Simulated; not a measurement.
System: BN.

The calculation's input:

```
crystal:
  lattice:
    - [-2.5545800964, 0.0, 0.0]
    - [0.0, 0.0, -4.2245145354]
    - [1.0e-10, -4.4246625189, 0.0]
  atoms:
    - { symbol: B, position: [0.0, 0.0001941452, 0.3333333333] }
    - { symbol: B, position: [0.5, 0.0001941452, 0.8333333333] }
    - { symbol: B, position: [0.5, 0.5001941452, 0.1666666667] }
    - { symbol: B, position: [0.0, 0.5001941452, 0.6666666667] }
    - { symbol: "N", position: [0.0, 0.3748058548, 0.3333333333] }
    - { symbol: "N", position: [0.5, 0.3748058548, 0.8333333333] }
    - { symbol: "N", position: [0.5, 0.8748058548, 0.1666666667] }
    - { symbol: "N", position: [0.0, 0.8748058548, 0.6666666667] }
basis:
  ecutwfc: 420
kpoints:
  mp_grid: { grid: [10, 6, 6] }
hamiltonian:
  xc: pbe
scf:
  occupations: { method: gaussian, width: 0.05 }
output:
  forces: true
  stress: true
  eigenvalues: true
  write_density: true
  write_potential: true
  elf: true
  volumetric_format: npy
```

Launched as:

```sh
dft run input.yaml --threads 2 --pin off --max-ram 5120MiB --backend cpu --events-out ev --progress --plain --runs-dir out
```

Space group P6₃mc; a structure from a database of computed crystals, not necessarily the ambient phase.

Method: DFT PBE, scalar-relativistic, plane waves, PAW.

> Predict the valence pseudo-density and electron localisation function between the atoms.

B–N (1.58 Å): the density is about 1.4 e/Å³ at the midpoint; the ELF peaks at about 0.95 between the atoms; a shared but strongly polarised pair.

> Does the calculation give a band gap?

It is gapped, with a Kohn–Sham gap of 5.3 eV on the k-point mesh (the band edges may lie off the mesh, which would make the gap smaller).

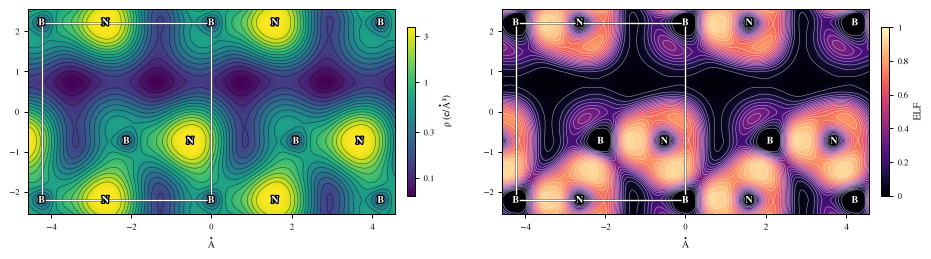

Computed valence pseudo-density and electron localisation function on the (100) plane of the calculation cell, in this order. 

The PBE single point behind this (8 atoms in its input) took 5.8 s (wall time) on 2 threads of Arm Neoverse V2, with a peak memory of 0.39 GiB. The host was shared, so the time is rough. The program was a development build.
